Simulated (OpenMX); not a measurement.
# SnO (P1) in OpenMX: convergence with criterion

Aim: find how far criterion must go before the results for SnO settle, at LDA. This setting moves, with any that are tied to it; all else stays.

All numbers are computed with OpenMX 3.8.5; they aren't measurements. Logs are shortened: lines on timing, memory, paths and dates and some standing lists are left out, and cuts for length are marked.

## 1. The cell of the first run

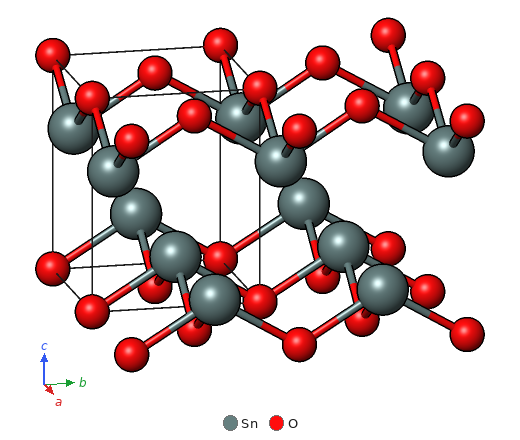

The structure, seen slightly off an axis (tin teal, oxygen red).

The cell is a database's computed one.

The cell isn't the ideal one: atoms moved at random, drawn with an rms of 0.02 Å.

## 2. With criterion 1.0e-3

Input file SnO.dat:

```
System.CurrrentDirectory             ./
System.Name                          SnO
DATA.PATH                            ./DFT_DATA13
level.of.stdout                      1
level.of.fileout                     0
Species.Number                       2
<Definition.of.Atomic.Species
  Sn  Sn7.0-s3p2d1           Sn_CA13
  O   O6.0-s2p2              O_CA13
Definition.of.Atomic.Species>

Atoms.Number                         4
Atoms.SpeciesAndCoordinates.Unit     Ang
<Atoms.SpeciesAndCoordinates
    1  Sn    1.9152415532    0.0274776741    3.7138879529   7.000  7.000
    2  Sn    0.0024407649    1.8956506008    1.1549633155   7.000  7.000
    3  O     0.0086227649    0.0018076915    0.0113180912   3.000  3.000
    4  O     1.8883626293    1.8814865368   -0.0216930081   3.000  3.000
Atoms.SpeciesAndCoordinates>

Atoms.UnitVectors.Unit               Ang
<Atoms.UnitVectors
     3.8136952200    0.0000000000    0.0000000000
     0.0000000000    3.8136952200    0.0000000000
     0.0000000000    0.0000000000    4.8869133000
Atoms.UnitVectors>

scf.XcType                           LDA
scf.SpinPolarization                 off
scf.ElectronicTemperature            580.226
scf.energycutoff                     500.0
scf.maxIter                          100
scf.EigenvalueSolver                 band
scf.Kgrid                            5 5 5
scf.Mixing.Type                      rmm-diisk
scf.Init.Mixing.Weight               0.05
scf.Min.Mixing.Weight                0.001
scf.Max.Mixing.Weight                0.3
scf.Mixing.History                   25
scf.Mixing.StartPulay                8
scf.criterion                        1.0e-3
scf.stress.tensor                    on
MD.Type                              nomd
```

Potentials or basis: OpenMX 2013 LDA set, Sn7.0-s3p2d1, O6.0-s2p2, grid cutoff 500 Ry.

On the command line:

```console
$ openmx SnO.dat -nt 1 > SnO.std
```

It took 65 s on 1 thread of Intel Xeon 6975P-C (Granite Rapids), shared host; peak memory 0.99 GiB.

Results:

- Free energy: -4750.2948 eV
- Pressure: 1.7 GPa
- Largest force: 0.887 eV/Å
- Band gap on the k mesh: 0.55 eV, indirect (least direct gap 1.55 eV)
- Mulliken charges: Sn +0.60; O -0.60 e

## 3. With criterion 1.0e-4

SnO.dat, as its differences from that of step 2:

```diff
@@ -40,3 +40,3 @@
 scf.Mixing.StartPulay                8
-scf.criterion                        1.0e-3
+scf.criterion                        1.0e-4
 scf.stress.tensor                    on
```

Potentials or basis: OpenMX 2013 LDA set, Sn7.0-s3p2d1, O6.0-s2p2, grid cutoff 500 Ry.

On the command line:

```console
$ openmx SnO.dat -nt 1 > SnO.std
```

It took 66 s on 1 thread of Intel Xeon 6975P-C (Granite Rapids), shared host; peak memory 0.99 GiB.

Results:

| Quantity | Value |
| --- | --- |
| Free energy | -4750.2950 eV |
| Pressure | 1.7 GPa |
| Largest force | 0.887 eV/Å |
| Band gap on the k mesh | 0.55 eV, indirect (least direct gap 1.55 eV) |
| Mulliken charges | Sn +0.60; O -0.60 e |

## 4. With criterion 1.0e-5

SnO.dat, as its differences from that of step 3:

```diff
@@ -40,3 +40,3 @@
 scf.Mixing.StartPulay                8
-scf.criterion                        1.0e-4
+scf.criterion                        1.0e-5
 scf.stress.tensor                    on
```

On the command line:

```console
$ openmx SnO.dat -nt 1 > SnO.std
```

It took 67 s on 1 thread of Intel Xeon 6975P-C (Granite Rapids), shared host; peak memory 0.98 GiB.

Results:

- Free energy: -4750.2950 eV
- Pressure: 1.7 GPa
- Largest force: 0.887 eV/Å
- Band gap on the k mesh: 0.55 eV, indirect (least direct gap 1.55 eV)
- Mulliken charges: Sn +0.60; O -0.60 e

## 5. With criterion 1.0e-6

SnO.dat, as its differences from that of step 4:

```diff
@@ -40,3 +40,3 @@
 scf.Mixing.StartPulay                8
-scf.criterion                        1.0e-5
+scf.criterion                        1.0e-6
 scf.stress.tensor                    on
```

On the command line:

```console
$ openmx SnO.dat -nt 1 > SnO.std
```

It took 67 s on 1 thread of Intel Xeon 6975P-C (Granite Rapids), shared host; peak memory 0.99 GiB.

What came out:

```yaml
Free_energy: -4750.2950 eV
Pressure: 1.7 GPa
Largest_force: 0.887 eV/Å
Band_gap_on_the_k_mesh: 0.55 eV, indirect (least direct gap 1.55 eV)
Mulliken_charges: Sn +0.60; O -0.60 e
```

## 6. With criterion 1.0e-7

SnO.dat, as its differences from that of step 5:

```diff
@@ -40,3 +40,3 @@
 scf.Mixing.StartPulay                8
-scf.criterion                        1.0e-6
+scf.criterion                        1.0e-7
 scf.stress.tensor                    on
```

Potentials or basis: OpenMX 2013 LDA set, Sn7.0-s3p2d1, O6.0-s2p2, grid cutoff 500 Ry.

On the command line:

```console
$ openmx SnO.dat -nt 1 > SnO.std
```

It took 73 s on 1 thread of Intel Xeon 6975P-C (Granite Rapids), shared host; peak memory 0.99 GiB.

Results:

* Free energy: -4750.2950 eV
* Pressure: 1.7 GPa
* Largest force: 0.887 eV/Å
* Band gap on the k mesh: 0.55 eV, indirect (least direct gap 1.55 eV)
* Mulliken charges: Sn +0.60; O -0.60 e

## 7. With criterion 1.0e-8

SnO.dat, as its differences from that of step 6:

```diff
@@ -40,3 +40,3 @@
 scf.Mixing.StartPulay                8
-scf.criterion                        1.0e-7
+scf.criterion                        1.0e-8
 scf.stress.tensor                    on
```

On the command line:

```console
$ openmx SnO.dat -nt 1 > SnO.std
```

It took 77 s on 1 thread of Intel Xeon 6975P-C (Granite Rapids), shared host; peak memory 0.99 GiB.

What came out:

| Property | Result |
| --- | --- |
| Free energy | -4750.2950 eV |
| Pressure | 1.7 GPa |
| Largest force | 0.887 eV/Å |
| Band gap on the k mesh | 0.55 eV, indirect (least direct gap 1.55 eV) |
| Mulliken charges | Sn +0.60; O -0.60 e |

## 8. With criterion 1.0e-9

SnO.dat, as its differences from that of step 7:

```diff
@@ -40,3 +40,3 @@
 scf.Mixing.StartPulay                8
-scf.criterion                        1.0e-8
+scf.criterion                        1.0e-9
 scf.stress.tensor                    on
```

On the command line:

```console
$ openmx SnO.dat -nt 1 > SnO.std
```

Run time: 78 s. Hardware: 1 thread of Intel Xeon 6975P-C (Granite Rapids), shared host; peak memory 0.98 GiB.

Results:

```yaml
Free_energy: -4750.2950 eV
Pressure: 1.7 GPa
Largest_force: 0.887 eV/Å
Band_gap_on_the_k_mesh: 0.55 eV, indirect (least direct gap 1.55 eV)
Mulliken_charges: Sn +0.60; O -0.60 e
```

## 9. With criterion 1.0e-10

SnO.dat, as its differences from that of step 8:

```diff
@@ -40,3 +40,3 @@
 scf.Mixing.StartPulay                8
-scf.criterion                        1.0e-9
+scf.criterion                        1.0e-10
 scf.stress.tensor                    on
```

Potentials or basis: OpenMX 2013 LDA set, Sn7.0-s3p2d1, O6.0-s2p2, grid cutoff 500 Ry.

On the command line:

```console
$ openmx SnO.dat -nt 1 > SnO.std
```

SnO.out:

```text
Required cutoff energy (Ryd) for 3D-grids = 500.0000
      Used cutoff energy (Ryd) for 3D-grids = 475.0618, 475.0618, 474.0157
  Num. of grids of a-, b-, and c-axes = 50, 50, 64

  Num.Grid1.    50
  Num.Grid2.    50
  Num.Grid3.    64

  Cell_Volume =    479.648517452860 (Bohr^3)
  GridVol     =      0.002997803234 (Bohr^3)
  Cell vectors (bohr) of the grid cell (gtv)
    gtv_a =  0.144136779395,  0.000000000000,  0.000000000000
    gtv_b =  0.000000000000,  0.144136779395,  0.000000000000
    gtv_c =  0.000000000000,  0.000000000000,  0.144295735421
    |gtv_a| =  0.144136779395
    |gtv_b| =  0.144136779395
    |gtv_c| =  0.144295735421

***********************************************************

***********************************************************
                  SCF history at MD= 1
***********************************************************

   SCF=   1  NormRD=  1.000000000000  Uele= -28.615372045097
   SCF=   2  NormRD=  3.847068753892  Uele= -28.410069566600
   SCF=   3  NormRD=  3.813053297273  Uele= -28.400880400585
   SCF=   4  NormRD=  1.849891016559  Uele= -27.901756094042
   SCF=   5  NormRD=  0.751440475839  Uele= -27.646102821256
   SCF=   6  NormRD=  0.482034662950  Uele= -27.610167104477
   SCF=   7  NormRD=  0.324566004678  Uele= -27.634768604180
   SCF=   8  NormRD=  0.220042414799  Uele= -27.648153773104
   SCF=   9  NormRD=  0.022232343397  Uele= -27.653991897875
   SCF=  10  NormRD=  0.025517797453  Uele= -27.656839142616
   SCF=  11  NormRD=  0.002692193180  Uele= -27.651509668079
   SCF=  12  NormRD=  0.000108086089  Uele= -27.650766972664
   SCF=  13  NormRD=  0.000038754948  Uele= -27.650729193749
[... 221 lines left out ...]
  d3z^2-r^2   0    0.999096076  0.999096076   1.998192153   0.000000000
  dx^2-y^2    0    1.000007924  1.000007924   2.000015848   0.000000000
  dxy         0    0.999331907  0.999331907   1.998663815   0.000000000
  dxz         0    0.999473096  0.999473096   1.998946193   0.000000000
  dyz         0    0.999464542  0.999464542   1.998929084   0.000000000
   sum over m      4.997373546  4.997373546   9.994747092   0.000000000
   sum over m+mul  4.997373546  4.997373546   9.994747092   0.000000000

    3    O          Up spin      Down spin     Sum           Diff
            multiple
  s           0    0.953299661  0.953299661   1.906599323   0.000000000
   sum over m      0.953299661  0.953299661   1.906599323   0.000000000
  s           1   -0.014617150 -0.014617150  -0.029234301   0.000000000
   sum over m     -0.014617150 -0.014617150  -0.029234301   0.000000000
   sum over m+mul  0.938682511  0.938682511   1.877365022   0.000000000
  px          0    0.781567999  0.781567999   1.563135998   0.000000000
  py          0    0.777470321  0.777470321   1.554940643   0.000000000
  pz          0    0.780948510  0.780948510   1.561897020   0.000000000
   sum over m      2.339986830  2.339986830   4.679973660   0.000000000
  px          1    0.009194506  0.009194506   0.018389013   0.000000000
  py          1    0.009387991  0.009387991   0.018775982   0.000000000
  pz          1    0.002980969  0.002980969   0.005961938   0.000000000
[... 6 lines left out ...]
   sum over m      0.953096319  0.953096319   1.906192639   0.000000000
  s           1   -0.014608650 -0.014608650  -0.029217299   0.000000000
   sum over m     -0.014608650 -0.014608650  -0.029217299   0.000000000
   sum over m+mul  0.938487670  0.938487670   1.876975340   0.000000000
  px          0    0.780797003  0.780797003   1.561594005   0.000000000
  py          0    0.778636749  0.778636749   1.557273498   0.000000000
  pz          0    0.780962630  0.780962630   1.561925261   0.000000000
   sum over m      2.340396382  2.340396382   4.680792764   0.000000000
  px          1    0.009280377  0.009280377   0.018560753   0.000000000
  py          1    0.009383930  0.009383930   0.018767861   0.000000000
  pz          1    0.003018661  0.003018661   0.006037321   0.000000000
   sum over m      0.021682968  0.021682968   0.043365936   0.000000000
   sum over m+mul  2.362079350  2.362079350   4.724158699   0.000000000

***********************************************************
       xyz-coordinates (Ang) and forces (Hartree/Bohr)
***********************************************************

<coordinates.forces
  4
    1    Sn     1.91524   0.02748   3.71389  -0.000547209466 -0.006450674573 -0.015984580121
    2    Sn     0.00244   1.89565   1.15496  -0.001147987815  0.002339941397  0.016819462809
    3     O     0.00862   0.00181   0.01132  -0.002345006121 -0.003111548040 -0.003259458722
    4     O     1.88836   1.88149  -0.02169   0.004177725550  0.007150149741  0.002585711840
coordinates.forces>

***********************************************************
       Fractional coordinates of the final structure
***********************************************************

     1     Sn     0.50220100000545   0.00720500001046   0.75996599999022
     2     Sn     0.00063999998930   0.49706399999106   0.23633800000094
     3      O     0.00226100000199   0.00047399999101   0.00231599999943
     4      O     0.49515300000822   0.49335000000341   0.99556100000792
```

Wall time 81 s (1 thread of Intel Xeon 6975P-C (Granite Rapids), shared host); peak memory 0.99 GiB.

What came out:

| Item | Value |
| --- | --- |
| Free energy | -4750.2950 eV |
| Pressure | 1.7 GPa |
| Largest force | 0.887 eV/Å |
| Band gap on the k mesh | 0.55 eV, indirect (least direct gap 1.55 eV) |
| Mulliken charges | Sn +0.60; O -0.60 e |

## 10. The series at a glance

```csv
criterion,"energy less the tightest run, at zero smearing (meV/atom)",SCF cycles,CPU time (s),peak memory (GiB)
1.0e-3,0.04,12,65,0.99
1.0e-4,-0.01,13,66,0.99
1.0e-5,-0.01,14,67,0.98
1.0e-6,-0.01,14,67,0.99
1.0e-7,0.00,18,73,0.99
1.0e-8,0.00,20,77,0.99
1.0e-9,0.00,21,78,0.98
1.0e-10,0.00,22,81,0.99
```

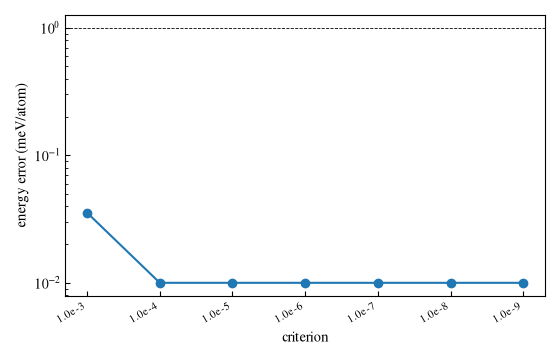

Size of the energy error against the tightest run, which is left out; errors under 0.01 meV/atom are drawn at 0.01, and the dashed line marks 1 meV/atom.

Against the tightest run, the energy stays within 1 meV/atom from 1.0e-3 on. The tightest run that finished is the yardstick and may itself not be fully converged.

Caveats: spin-orbit coupling is left out, which moves the levels of the heavy elements; an odd mesh through Γ misses points on the zone boundary, where band edges often lie; the basis of atomic orbitals isn't converged, which shifts pressures, moduli and gaps.
